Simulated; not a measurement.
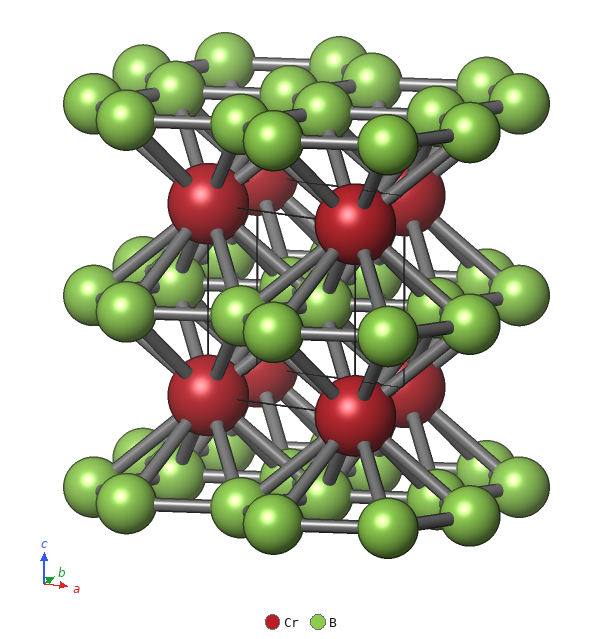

Crystal structure, ball-and-stick style, seen slightly off an axis. The wireframe shows the conventional unit cell. Some atoms of the next cells are drawn as well.

Lattice: a = 2.909 Å, b = 2.909 Å, c = 2.758 Å, α = 90.00°, β = 90.00°, γ = 120.00°.

The composition is CrB$_{2}$.

**Which of the 230 space groups is it?**

P6/mmm (No. 191), with Cr on 1a and B on 2d.

**Name the structure type.**

AlB₂ type.

**To which atoms is each B bonded?**

Six Cr and three B (about 2.2 Å to Cr, 1.7 Å to B).

The structure was taken from a structure as deposited in the Crystallography Open Database. It was relaxed with the program, DFT PBEsol, scalar-relativistic, plane waves, PAW under a constraint or pressure on the cell, so some stress remains.

At this level of theory the run's own cell isn't at rest (compressed, at 30 GPa), so its distances can differ from those at equilibrium, the more so the softer the solid.

Cost: the run behind this (3 atoms in its input) took 83 s of wall time on one thread of Arm Neoverse V2, with a peak memory of 0.45 GiB. The host was shared, so the time is rough. The program was a development build.
